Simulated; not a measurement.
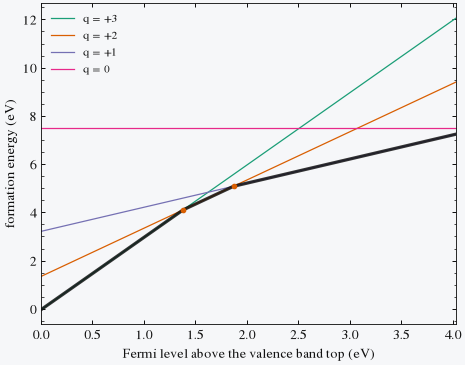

Plotted: formation energy of each charge state against the Fermi level for interstitial (added B) in AlN. The thick line follows the lowest charge state; the axis spans the host's computed gap.

Cell as given: a = 3.130 Å, b = 3.130 Å, c = 5.018 Å, α = 90.00°, β = 90.00°, γ = 120.00°; 4 atoms.

Calculation: charge states of a point defect in a periodic supercell, each relaxed, energies over the elements' standard states with the Fermi level at the host's valence band top, point-charge and potential alignment terms added, no band filling term, levels over that top; plane waves with PAW datasets; energies extrapolated to zero smearing. Level: PBE, allowed.

- host atoms in supercell: 48
- wave cutoff: 420 eV
- k mesh: 2×2×2
- occupations: Gaussian
- smearing width: 0.01 eV
- k shift: (0.5, 0.5, 0.5) (mesh steps)
- start displacement: 0 Å
- defect kind: interstitial
- added element: B
- defect place: (0, 0, 0.2083) (fraction of the host cell vector)
- host gap: 4.034 eV
- static dielectric xx yy zz: (8.29, 8.29, 9.84)

**Where do the charge transition levels lie?**

The stable charge changes at 1.38 eV (+3/+2) and 1.87 eV (+2/+1) above the valence band top.

**Which charge is stable in p-type, intrinsic and n-type conditions?**

Of the charges run, the lowest is +3 at the valence band top, +1 at mid-gap and +1 at the conduction band bottom, 4.03 eV higher.

Note: charged cell in a neutralising background; coarse k mesh; potential alignment in doubt; small supercell; symmetry that the supercell leaves at the site kept.

The computed values:

```tsv
charge	formation energy with the Fermi level at the valence band top (eV)
+3	-0.04
+2	1.34
+1	3.21
0	7.51
```

Wall times: PBE single point (48 atoms), 3.9 s on 4 threads of Arm Neoverse V2; PBE relaxation (4 runs, 49 atoms), 56 s to 2.2 min each on 4 threads of Arm Neoverse V1. Launch command: `dft run input.yaml --threads 4 --pin off --max-ram 6144MiB --backend cpu --events-out ev --progress --plain --runs-dir out`. Each time covers all that its run computed. The machines were shared, so the times are rough. The program was a development build.
